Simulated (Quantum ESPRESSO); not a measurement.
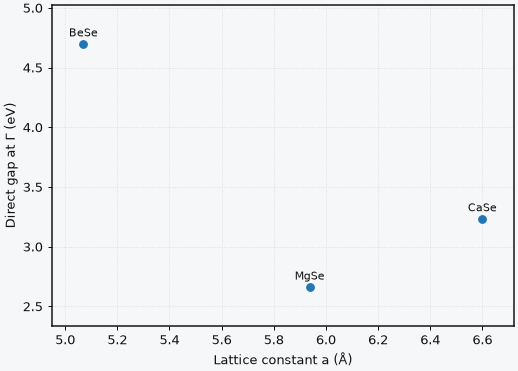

Direct gap at Γ, for three zincblende crystals against the lattice constant, each in its database cell. All by Quantum ESPRESSO with PBE, without spin-orbit coupling, no moments; potentials: SSSP 1.3 efficiency PBE.

### How does the value at Γ change from Be to Ca?

BeSe 4.70, MgSe 2.66 and CaSe 3.23 eV: it doesn't move in one direction down the group.

```
compound  a (Å)  k mesh  Γ (eV)  smallest gap found (eV)
    BeSe  5.070   9×9×9    4.70                     2.61
    MgSe  5.938   8×8×8    2.66                     2.66
    CaSe  6.600   7×7×7    3.23                     3.15
```

Spin-orbit coupling is left out, which matters for Se. LDA, GGA and most meta-GGA functionals understate gaps. The usual form of MgSe is rocksalt. The usual form of CaSe is rocksalt. The cells aren't all at rest for this functional, so they lie at different pressures. In BeSe and CaSe the smallest gap is indirect or lies off these points.

Timing: 3 timed runs behind this (PBE single point; inputs of 2 atoms) needed 11 to 28 s of wall time each, on one thread of AMD EPYC 9R14 (Zen 4) or Arm Neoverse V1. The hosts were shared, so the times are rough. The version of Quantum ESPRESSO was 7.5.
